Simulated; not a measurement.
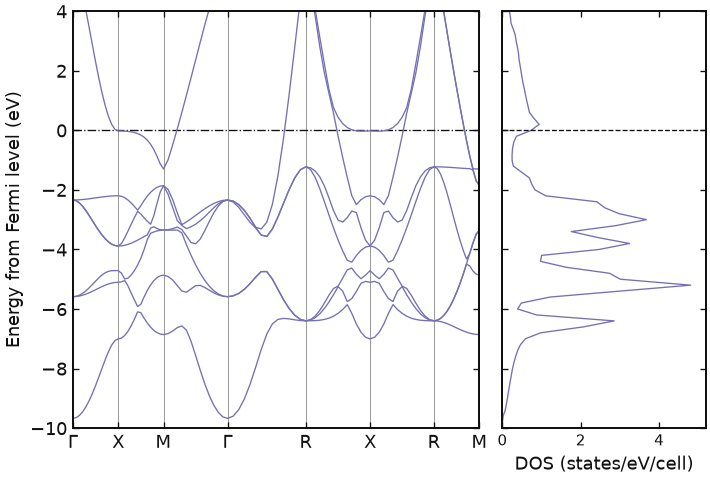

Band structure and density of states. Energies are counted from the Fermi level. The path runs straight from each named point to the next.

Which of these calculations gave it?
A. BePd, space group Pm-3m, 2 atoms in the cell; PBE
B. N, space group Fm-3m, 1 atom in the cell; PBE
C. HfS2, space group P-3m1, 3 atoms in the cell; r2SCAN

A. A metal: 2 bands cross the Fermi level along this path. A simple cubic lattice: the path Γ–X–M–Γ–R–X–R–M runs through the special points of its Brillouin zone. The density of states at the Fermi level isn't well fixed here: it changes fast, and within 0.3 eV it runs from 0.32 to 0.94 per eV and cell.

Method: DFT, PBE, PAW with the program's default frozen-core files, scalar-relativistic, no spin polarisation, 12×12×12 k mesh, 420 eV cutoff, Fermi-Dirac smearing of 0.08 eV.

Time and hardware: 3 timed runs behind this took 4.7 to 61 s of wall time each, on one thread (processor not recorded). The program was a development build.
